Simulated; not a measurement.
System: CsAu, space group Pm-3m (No. 221).

The given structure:
```
CELL_PARAMETERS angstrom
4.25800 0.00000 0.00000
0.00000 4.25800 0.00000
0.00000 0.00000 4.25800
ATOMIC_POSITIONS crystal
Cs 0.50000 0.50000 0.50000
Au 0.00000 0.00000 0.00000
```

Method: deformation of a crystal at fixed volume, lengths along the axis scaled against those across it, fractional coordinates fixed, by plane-wave density functional theory with PAW datasets, free energies less that of the undisturbed cell; scalar-relativistic. Level: LDA, no spin polarisation.

- wave cutoff: 420 eV
- k mesh: 8×8×8
- occupations: Gaussian
- smearing width: 0.05 eV
- k shift: (0, 0, 0) (mesh steps)
- start: as given
- path: trigonal
- axis direction: (0.5774, 0.5774, 0.5774) (Cartesian unit vector)

Predict the energy change against relative axial ratio. The relative axial ratio takes the values 0.50, 0.60, 0.71, 0.85, 0.93, 1.00, 1.08, 1.20, 1.41, 1.70, 2.00.

The energy change is 2315 meV/atom at relative axial ratio 0.50 and 64 meV/atom at 2.00; the lowest computed point is at relative axial ratio 1.00 (0 meV/atom), and no other minimum shows.

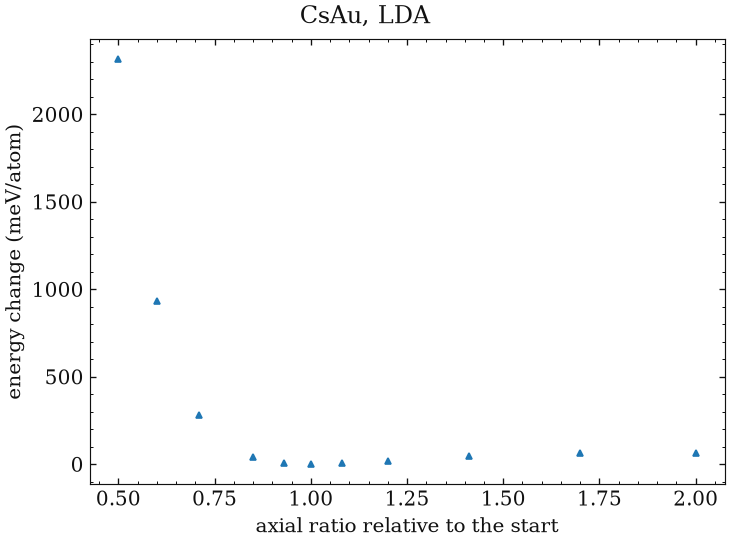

Caveats: gap closes along the scan on a mesh chosen for the insulator; reference crystal is not relaxed.

Time and hardware: 11 of the runs behind this (LDA single point; inputs of 2 atoms) took 2.7 to 6.9 s of wall time each (median 5.3 s), on one thread of Arm Neoverse V1. Launch command: `dft run input.yaml --threads 1 --pin off --max-ram 2560MiB --backend cpu --events-out ev --progress --plain --runs-dir out`. The hosts were shared with other jobs. The program was a development build.
